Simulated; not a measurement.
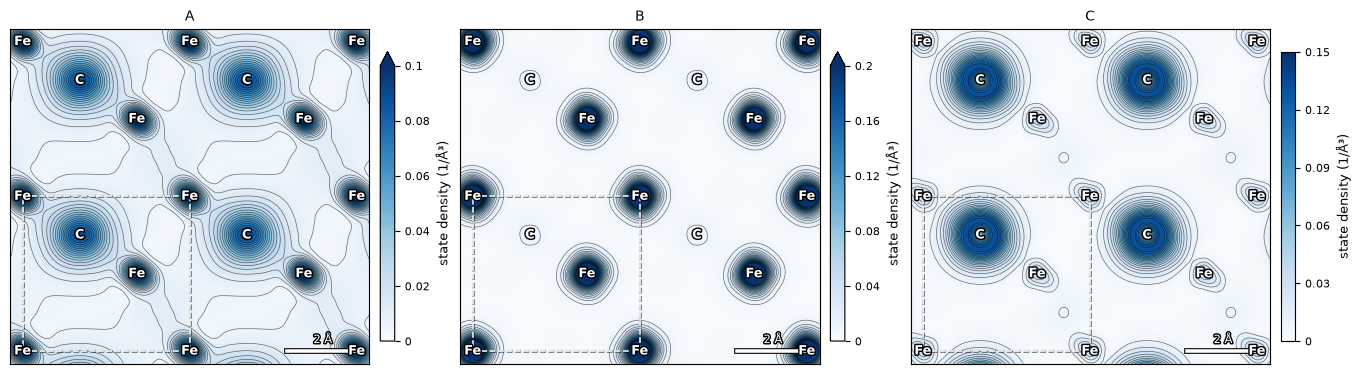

Fe3C: densities of the states in three energy windows, on the (100) plane of the conventional cell.

Space group P6_322; not relaxed (largest force 0.3 eV/Å); the calculation finds a residual pressure of about −3 GPa at this fixed cell; spin-polarised. Net moment 11.8 μB in the 8-atom cell of the calculation; not all magnetic orders were tried. The cell comes from a database of computed structures, not from a measurement.

Theory: DFT PBE, scalar-relativistic, plane waves, PAW.

The plotted fields are those of the smooth pseudo-waves, so they aren't physical inside the PAW spheres.

**The windows, about the Fermi level, are −13.5 to −11.3 eV, −7.7 to −5.1 eV and 0.0 to +1.2 eV. Which panel shows which?**

Panel A: −7.7 to −5.1 eV, the lower third of the occupied valence band, mainly C 2p (45 %), Fe 3d (40 %) and Fe 4s (15 %).
Panel B: 0.0 to +1.2 eV, the empty states just over the Fermi level, mainly Fe 3d (90 %).
Panel C: −13.5 to −11.3 eV, a separate group of bands, mainly C 2s (60 %), Fe 4s (20 %) and Fe 3d (15 %).
The characters are Löwdin shares on a minimal set of atomic orbitals.

Of two timed runs behind this (inputs of 8 atoms), the shorter needed 90 s of wall time and the longer 3.5 min, on 2 threads of Arm Neoverse N1. Launch command: `dft run input.yaml --threads 2 --pin off --max-ram 4096MiB --backend cpu --events-out ev --progress --plain --runs-dir out`. The hosts were shared, so the times are rough. The program was a development build.
